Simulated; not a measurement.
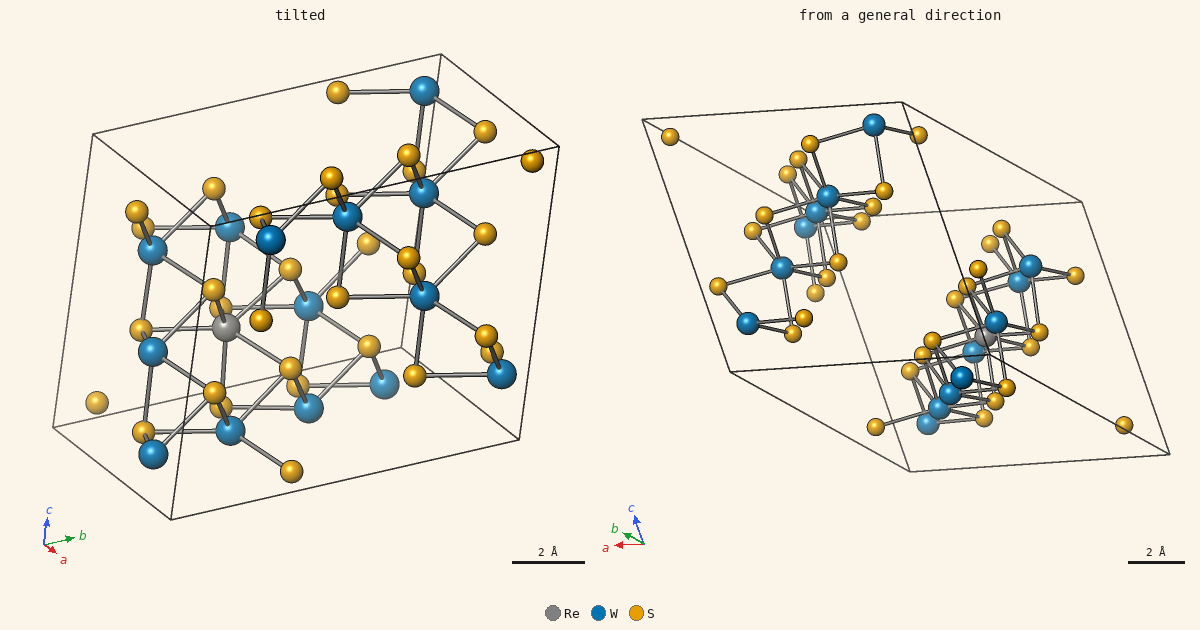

The crystal in a ball-and-stick representation, seen slightly off an axis and from a general direction. The wireframe shows the supercell. The host is WS₂, in a cell of 39 sites, and the cell is neutral.

Question: What imperfection does the supercell contain?

Answer: Rhenium on a tungsten site (a substitutional impurity). It is bonded to six S in a trigonal prismatic arrangement at about 2.4 Å. Some metal-metal contacts may not be counted.

All computed values are from the program, DFT PBE, scalar-relativistic, plane waves, PAW. Settings: plane-wave cutoff 420 eV, the zone sampled with 2×2×2 points, Gaussian smearing of 0.01 eV, collinear spins.

Question: Is there a net spin in the supercell?

Answer: Yes, a net moment of 1.0 μB per cell in this solution.

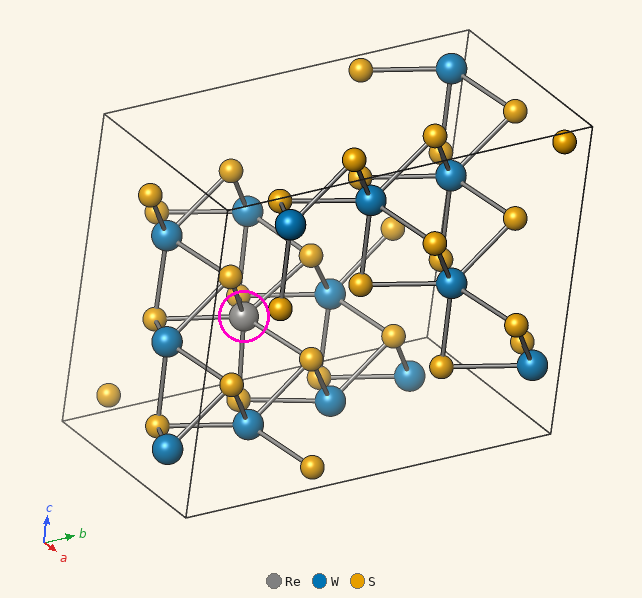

The same cell with a ring at the defect's site.

The atoms were relaxed in the host's cell with DFT PBE, scalar-relativistic, plane waves, PAW.

Time and hardware: the PBE relaxation behind this (39 atoms in its input) took 73 s on 4 threads of AMD EPYC 9R45 (Zen 5), with a peak memory of 3.8 GiB. The machine was shared, so the time is rough. The program was a development build.
